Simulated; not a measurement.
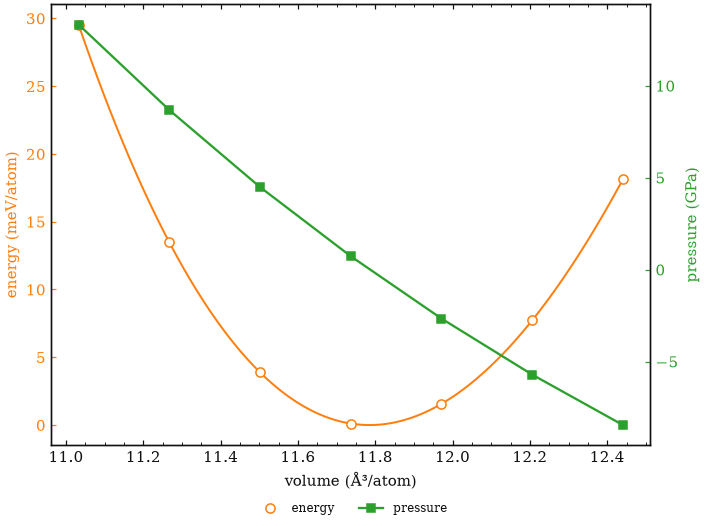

The picture above shows the energy and pressure against volume for AlNi, space group Cmmm (No. 65).

Cell as given: a = 2.752 Å, b = 2.752 Å, c = 3.099 Å, α = 90.00°, β = 90.00°, γ = 90.43°; 2 atoms.

Method: plane-wave DFT, collinear spins; energies at scaled volumes of the given cell, shape and fractions fixed, counted from the fit's minimum, third-order Birch-Murnaghan fit. Level: r2SCAN, collinear spin.

| setting | value |
| --- | --- |
| k mesh | 10×10×9 |
| occupations | Fermi–Dirac |
| smearing width | 0.05 eV |
| potentials | built-in PAW |
| wave cutoff | 500 eV |
| density cutoff | 2000 eV |

### Give the fitted equation-of-state parameters.

A third-order Birch–Murnaghan fit gives V0 = 11.79 Å³/atom, B0 = 175 GPa and B′ = 4.3.

### What does the pressure do across the range?

It falls from 13.33 GPa at volume 11.03 Å³/atom to −8.45 GPa at 12.44 Å³/atom, and changes sign near 11.79 Å³/atom.

Limits of the calculation: state may lie high; the atomic fractions, and in a volume scan the shape, are frozen while scaling, which makes layered, chain and framework solids too stiff.

The computed values:

| volume (Å³/atom) | energy (meV/atom) | pressure (GPa) |
| --- | --- | --- |
| 11.03 | 29.54 | 13.33 |
| 11.27 | 13.48 | 8.68 |
| 11.50 | 3.89 | 4.49 |
| 11.74 | 0.11 | 0.73 |
| 11.97 | 1.57 | −2.66 |
| 12.21 | 7.73 | −5.71 |
| 12.44 | 18.13 | −8.45 |

Cost: the r2SCAN equation of state behind this (2 atoms in its input) took 69 s (wall time) on 2 threads of Intel Xeon 6975P-C (Granite Rapids). The host was shared, so the time is rough. The program was a development build.
